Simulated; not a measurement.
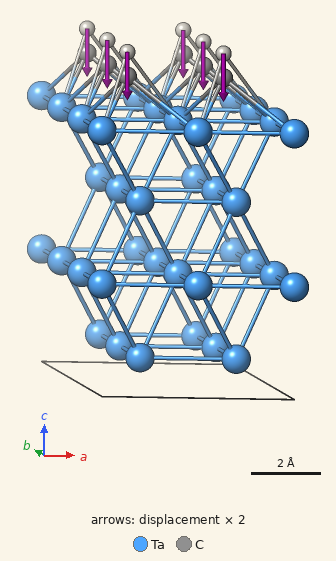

This is a constrained relaxation of a slab of composition Ta₄C (cut from the Im-3m phase). The starting structure is drawn faded, the final one solid; purple arrows show the displacements, 2 times their true length.

A ball-and-stick model of the 2 × 3 repeat of the cell, outlined in the plane, without the vacuum, seen slightly off an axis.

Case: C over the place (1/3, 1/3) of the surface cell, its height relaxed. The slab is the (1 1 0) face of Ta with C on it. 4 atoms are held fixed.

Computed with DFT PBEsol, scalar-relativistic, plane waves, PAW. Settings: plane-wave cutoff 420 eV; k-point mesh 11 × 11 × 1; occupations gaussian; smearing width 0.1 eV; no spin polarisation; dipole correction; atoms relaxed in a fixed cell; force threshold 0.02 eV/Å; at most 25 steps.

Which element moves most?

Answer. Carbon: up to 0.72 Å, against 0.00 Å for tantalum.

What happened in the run?

Answer. The energy falls by 1.686 eV per cell of the calculation in 5 accepted moves (6 points after the start). The largest force component left free by the constraints goes from 2.8 to 0.0031 eV/Å. 1 step only repeated the SCF at the same geometry. The atom that moves furthest is the C atom (0.72 Å along the normal (−c)). Ta stays in place. The cell doesn't change. Near-neighbour distances that change, for instance: C–Ta 2.475 → 1.859 Å, C–Ta 3.116 → 2.654 Å, C–Ta 3.257 → 2.817 Å. The run took about 3 core-minutes on a shared host.

Limits of the set-up: the periodic images lie only 2.8 Å apart, so the values are limited by the cell's size.
